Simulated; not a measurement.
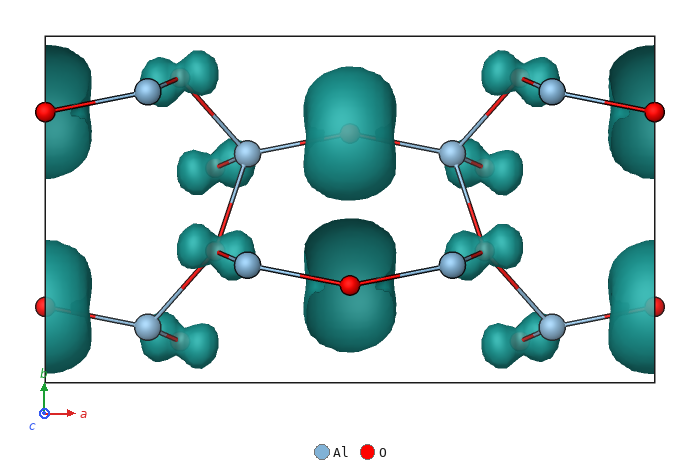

*Al₂O₃. Density of the Kohn–Sham states from −0.6 to 0.0 eV about the valence-band maximum (the top of the valence band), scaled to one electron a cell: teal surface at 0.02 1/Å³, in the conventional cell seen along the c axis.*

Space group Cmc2_1; the calculation finds a residual pressure of about −2 GPa at this fixed cell. This isn't the usual form at ambient conditions. The cell comes from a database of computed structures, not from a measurement.

Theory: DFT LDA, scalar-relativistic, plane waves, PAW.

Core electrons are frozen (PAW), so the fields are smoothed inside the atomic spheres.

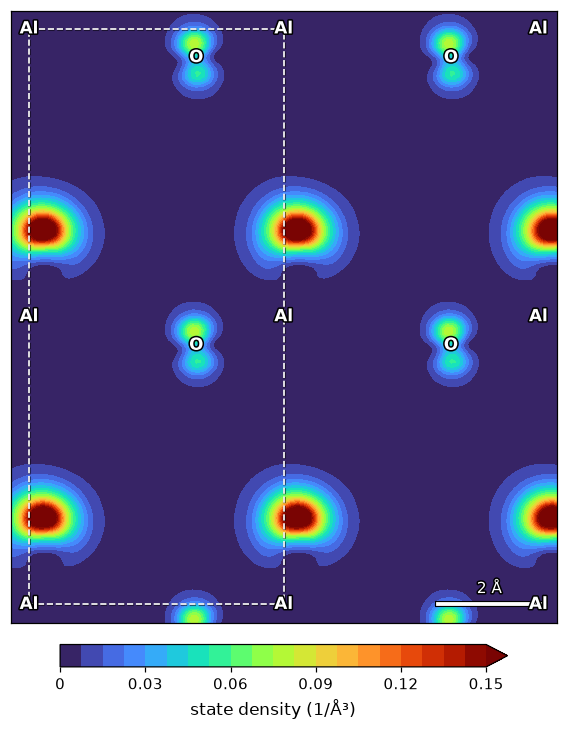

Second picture: a map on the (110) plane of the conventional cell.

What is the character of these states?

Answer. Projected on a minimal set of atomic orbitals (Löwdin), they are O 2p (95 %).
In space (atomic cells sized by Bader volumes) the density divides as O over 95 % and Al little.
It nearly vanishes midway along the shortest Al–O contact.
It nearly vanishes midway along the shortest Al–Al contact.
Little of the density lies between the atoms' surroundings.

The run took 3.4 s on 2 threads of AMD EPYC 9R45 96-Core Processor (Zen 5) (shared host), peak memory 0.56 GiB.
